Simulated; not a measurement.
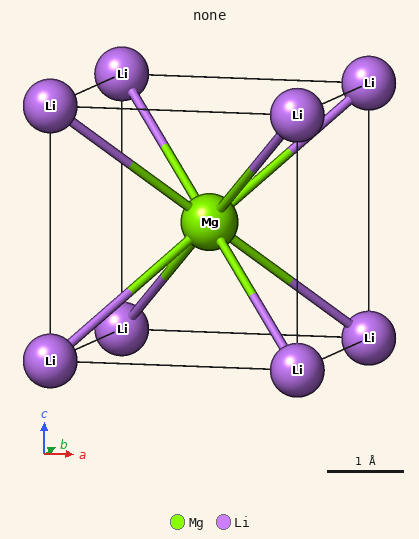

Solid LiMg (set up in Pm-3m), relaxed (cell and atoms) with several dispersion corrections. The picture shows the result with none. A ball-and-stick model of the cell of the calculation, seen slightly off an axis.

Computed with an electronic-structure code: PBEsol, built-in PAW. Settings: plane-wave cutoff 420 eV; k-point mesh 8 × 8 × 8; occupations fermi-dirac; smearing width 0.05 eV; no spin polarisation; cell and atoms relaxed; force threshold 0.01 eV/Å.

```csv
dispersion correction,volume (Å³/atom),a (Å)
none,19.875,3.413
D3(BJ),?,?
D3(BJ)-ATM,18.731,3.346
D4,19.713,3.404
```

### Estimate the missing row from the others, and compare with the calculation.

With D3(BJ) the volume is the smallest of the series, below D3(BJ)-ATM (18.731). The calculation gives 18.520 Å³/atom (a = 3.333 Å). In order of volume: D3(BJ) < D3(BJ)-ATM < D4 < none; the spread is 7.3 %.

Whether another phase lies lower wasn't checked.

Timing: 4 timed runs behind this (inputs of 2 atoms) took 2 to 2.4 s of wall time each, on 2 threads of Intel Xeon Platinum 8259CL (Skylake/Cascade Lake). The hosts were shared, so the times are rough. The program was a development build.
